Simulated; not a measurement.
This input was run:

```yaml
crystal:
  lattice:
    - [2.8273666084, 1.6323808724, 2.3183934932]
    - [-2.8273666084, 1.6323808724, 2.3183934932]
    - [0.0, -3.2647617449, 2.3183934932]
  atoms:
    - { symbol: Ba, position: [0.0, 0.0, 0.0] }
    - { symbol: Ti, position: [0.4845, 0.4845, 0.4845] }
    - { symbol: O, position: [0.5086, 0.0175, 0.5086] }
    - { symbol: O, position: [0.0175, 0.5086, 0.5086] }
    - { symbol: O, position: [0.5086, 0.5086, 0.0175] }
kpoints:
  mp_grid: { grid: [7, 7, 7] }
  band_path:
    path:
      - [0.0, 0.0, 0.0]
      - [0.5, 0.0, 0.0]
      - [0.5, 0.4971712123, -0.4971712123]
    npoints: 10
scf:
  occupations: { method: fermi_dirac, width: 0.05 }
hamiltonian:
  xc: lda
  pseudopotentials: { kind: all_electron, lapw: { basis_error: 0.002 } }
output:
  forces: true
  stress: true
  eigenvalues: true
```

System: BaTiO3, space group R3m (No. 160), 5 atoms in the primitive cell.

Method: LDA, all-electron LAPW, no spin polarisation, no spin-orbit coupling, 7×7×7 k mesh.

What does the calculation give for the electronic structure? The path is Γ–L–B1.

A semiconductor. The gap along this path is 2.35 eV and indirect, from the valence-band top at B1 to the conduction-band bottom at Γ; the smallest direct gap is 2.70 eV, between Γ and L. The top valence level at B1 is a single band, not degenerate (spin aside). The next level lies only 0.01 eV lower. The top valence band spans 0.8 eV and the lowest conduction band 2.0 eV. The direct gaps are 2.70 eV at Γ, 3.30 eV at L and 4.36 eV at B1.

LDA, GGA and most meta-GGA functionals understate gaps. The cell is at −6 GPa in this functional. In reduced coordinates of the cell that was run, L is (0.5, 0, 0) and B1 is (0.5, 0.497, −0.497).

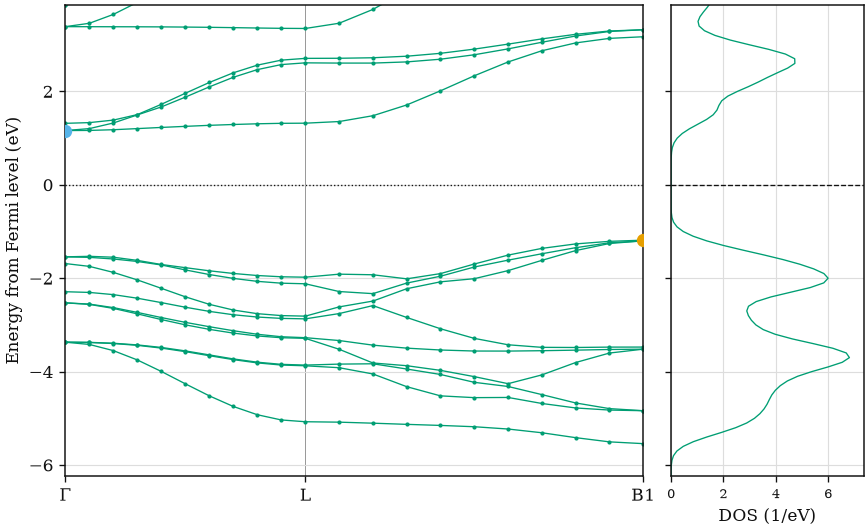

Band structure and density of states. Energies are counted from the Fermi level. The DOS curve is built from the levels of the k mesh with Gaussians 0.55 eV wide, which also blur the band edges; ripples of that width can come from the mesh.

Cost: a run of the LDA band structure behind this (5 atoms in its input) needed 48 s on 4 threads of Intel Xeon at 2.5 GHz (Skylake/Cascade Lake), with a peak memory of 0.66 GiB. Launch command: `dft run input.yaml --threads 4 --pin off --max-ram 12288MiB --backend cpu --events-out ev --progress --plain --runs-dir out`. The host was shared, so the time is rough. The program was a development build.
